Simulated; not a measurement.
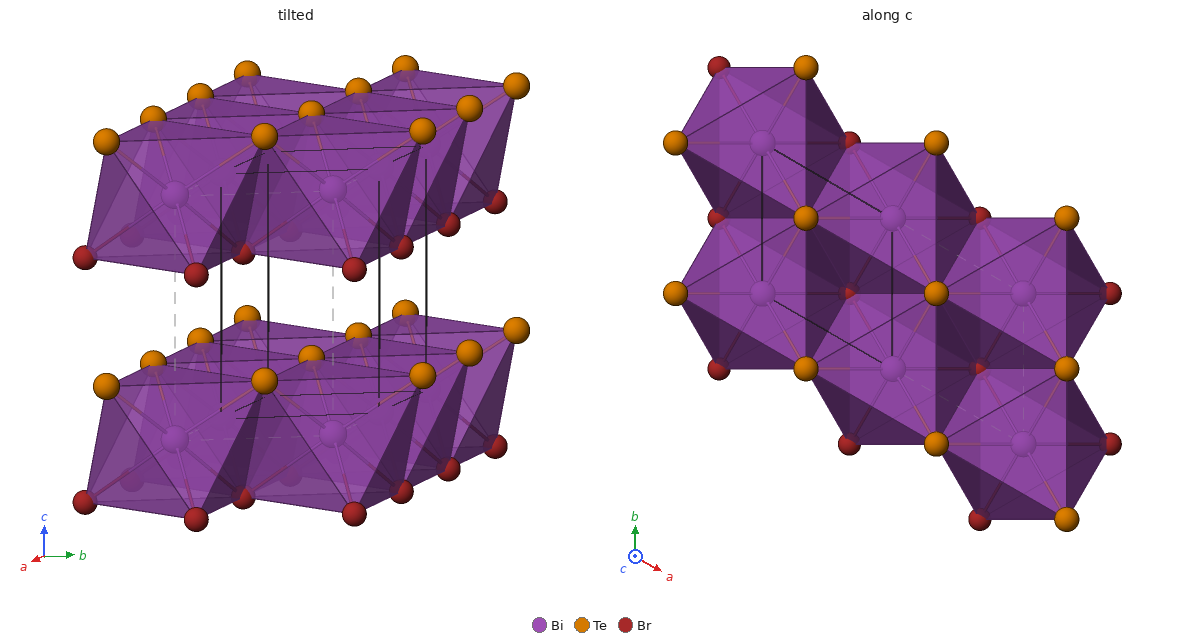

We look at a polyhedral model of the crystal slightly off an axis and along the c axis. A 2×1×1 array of cells is drawn; the conventional unit cell has the solid edges. Some neighbours outside the box are added. Cell: a = 4.471 Å, b = 4.471 Å, c = 6.808 Å, α = 90.00°, β = 90.00°, γ = 120.00°.

Caption:

Chemical formula BiTeBr. The atoms follow space group P3m1 (No. 156); the Bravais lattice is primitive hexagonal. The cell comprises 1 formula unit: 1 Bi, 1 Te, 1 Br. Each Bi atom is coordinated by three Te and three Br in an octahedral arrangement (about 3.1 Å to Te, 3.2 Å to Br). Around each Te lie three Bi in a trigonal pyramidal arrangement at about 3.1 Å. Around each Br lie three Bi in a trigonal pyramidal arrangement at about 3.2 Å. The contacts within bonding distance build BiTeBr layers parallel to (001).

It goes back to a structure listed in the Materials Project. The cell was then strained or its atoms displaced on purpose. It went into a calculation with the program.

Cost: the PBE single point behind this (3 atoms in its input) took 11 s on one thread (processor not recorded). The program was a development build.
